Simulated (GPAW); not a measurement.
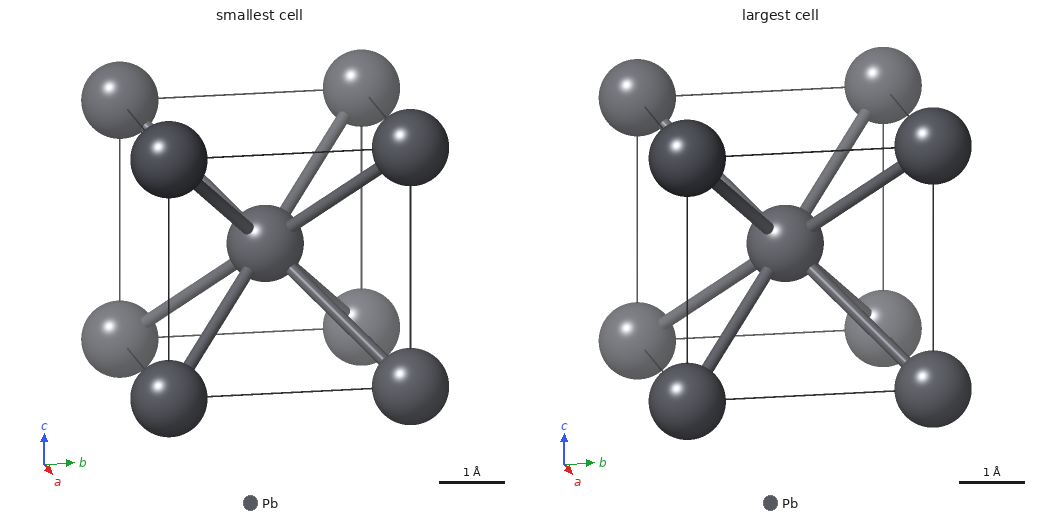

Pb, body-centred cubic (W type), space group Im-3m (No. 229), relaxed (cell and atoms, zero pressure) with five choices of dispersion term on top of PBEsol; the smallest and the largest of the relaxed conventional cells are drawn to one scale (sticks follow a distance rule). The start was a structure listed in the Materials Project. This isn't the form of Pb at room conditions, which is fcc.

Alike in all runs: GPAW 26.7.0; functional PBEsol; potentials PAW data sets generated in the run's folder for this functional; cutoff 600 eV; k mesh 9 × 9 × 9 on the run's cell of 1 atom; occupations fermi-dirac, width 0.05 eV; no spin polarisation; no spin-orbit coupling. All runs are metallic.

| level | volume (Å³/atom) | a (Å) |
| --- | --- | --- |
| D3(BJ) | 27.99 | 3.825 |
| none | 29.47 | 3.892 |
| D4 | ? | ? |
| D3 | 28.68 | 3.857 |
| D3(BJ)-ATM | 28.12 | 3.831 |

> Fill in the row of D4.

Volume 28.65 Å³/atom; a 3.855 Å. That is between D3(BJ)-ATM and D3 in volume.

> Order the levels by the relaxed volume, smallest first.

D3(BJ) (27.99 Å³/atom), D3(BJ)-ATM (28.12 Å³/atom), D4 (28.65 Å³/atom), D3 (28.68 Å³/atom), none (29.47 Å³/atom). Rows within a few tenths of a per cent can't be told apart.

Caveat: the grids may change between steps; pairwise dispersion terms can overbind metals strongly; spin-orbit coupling is left out, which matters for Pb, in volumes and forces too.

Run times: 5 timed runs behind this took 18 to 27 s of wall time each (median 19 s), on one thread of Intel Xeon 6975P-C (Granite Rapids). Of these: PBEsol+D4 cell relaxation, 18 s; PBEsol+D3(BJ) cell relaxation, 19 s; PBEsol cell relaxation, 19 s; PBEsol+D3 cell relaxation, 27 s. This isn't a like-for-like benchmark. The hosts were shared with other jobs.
